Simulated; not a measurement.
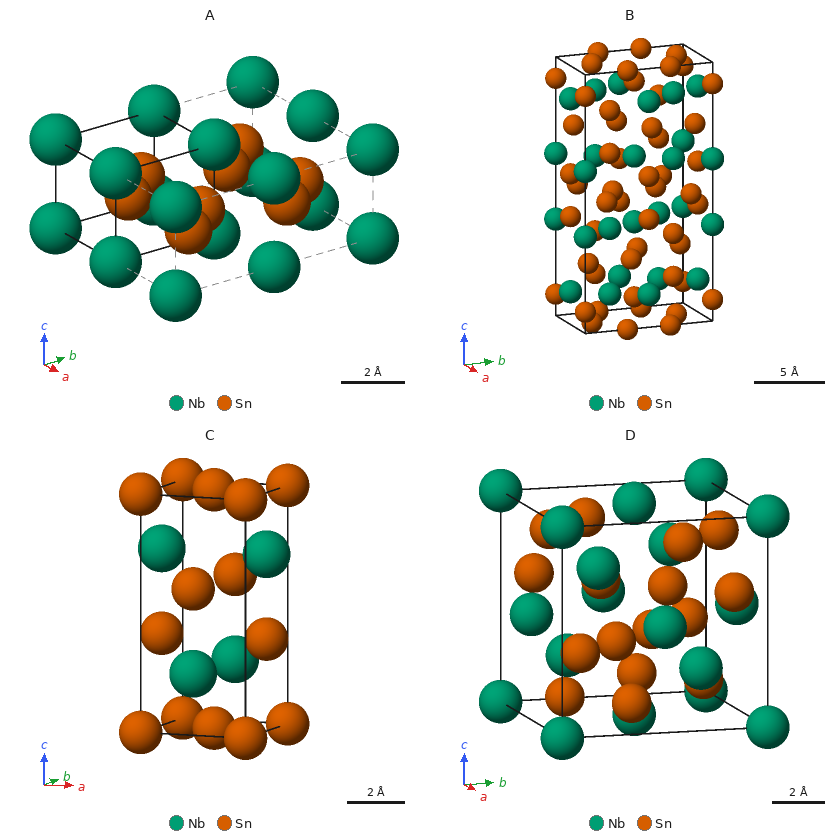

Four structures of NbSn$_{2}$, each relaxed to rest (conventional cells in solid outline, small ones repeated, each panel with its own scale). Method: DFT PBE, scalar-relativistic, plane waves, PAW, without spin polarisation.

Give the type and space group of each panel.

Answer. A: AlB₂ type, P6/mmm; B: 48 atoms a cell on a face-centred orthorhombic lattice, Fddd; C: 6 atoms a cell on a primitive tetragonal lattice, P4/nmm; D: cubic Laves phase (C15, MgCu₂ type), Fd-3m.

Rank them by energy, lowest first.

Answer. B, then C (+184 meV/atom), A (+449 meV/atom) and D (+1024 meV/atom), energies at zero smearing.

Collect the results in a table.

Answer.
| panel | structure | E − E(lowest) (meV/atom) | volume (Å³/atom) | gap (eV) |
| --- | --- | --- | --- | --- |
| B | Fddd | 0 | 22.8 | metal |
| C | P4/nmm | 184 | 22.4 | metal |
| A | P6/mmm | 449 | 22.2 | metal |
| D | Fd-3m | 1024 | 23.8 | metal |

Some of these may be structure types tried for this composition rather than known phases, and the most stable form need not be among them. Gaps are taken on the k-mesh, the band path or extra points of each run.

Time and hardware: 4 timed runs behind this (PBE cell relaxation; inputs of 3 to 12 atoms) took 59 s to 5.9 min of wall time each, on 1 to 4 threads of Arm Neoverse V1. Launch command of the longest: `dft run input.yaml --threads 4 --pin off --max-ram 10240MiB --backend cpu --events-out ev --progress --plain --runs-dir out`. The hosts were shared with other jobs. The program was a development build.
